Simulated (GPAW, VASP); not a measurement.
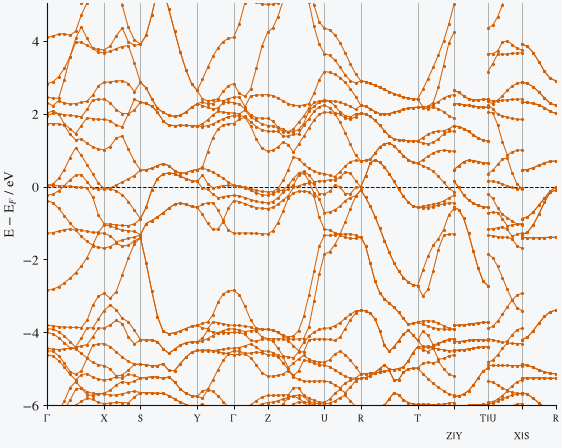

Band structure. Energies are counted from the Fermi level.

> Which system does the plot belong to?
A. zincblende NiO, space group F-43m, 2 atoms in the primitive cell (cubic a = 4.481 Å); TB-mBJ
B. rocksalt YN, space group Fm-3m, 2 atoms in the primitive cell (cubic a = 4.877 Å); PBEsol
C. zincblende ZnSe, space group F-43m (No. 216), 2 atoms in the primitive cell (cubic a = 5.668 Å); vdW-DF-cx+SOC
D. TiAu, space group Pmma, 4 atoms in the cell (a = 4.62 Å, b = 2.96 Å, c = 4.95 Å, α = 90.00°, β = 90.00°, γ = 90.00°); PBEsol

D. A metal: bands cross the Fermi level along this path. At T the nearest levels lie 0.57 eV below and 0.64 eV above the Fermi level. A primitive orthorhombic lattice: the path Γ–X–S–Y–Γ–Z–U–R–T–Z|Y–T|U–X|S–R runs through the special points of its Brillouin zone.

Level of theory: PBEsol, PAW data sets generated in the run's folder for this functional, no spin polarisation, no spin-orbit coupling, 6×9×6 k mesh, 600 eV cutoff, Fermi-Dirac smearing of 0.05 eV; code GPAW.

Spin-orbit coupling is left out, which matters for Au. The cell is at −5 GPa in this functional. The cell is a database's computed one. Bands are joined in order of energy, so crossings between the computed points show as kinks or gaps. In reduced coordinates of the cell that was run, X is (0, −0.5, 0), S is (−0.5, −0.5, 0), Y is (−0.5, 0, 0), Z is (0, 0, −0.5), U is (0, −0.5, −0.5), R is (−0.5, −0.5, −0.5) and T is (−0.5, 0, −0.5).

Wall times: vdW-DF-cx band structure in GPAW (2 atoms), 32 s on one thread; PBEsol band structure in GPAW (2 runs, 2 to 4 atoms), 50 s to 2.9 min each on one thread. They ran on various Arm Neoverse and Intel Xeon processors. Each time covers all that its run computed. The hosts were shared, so the times are rough.
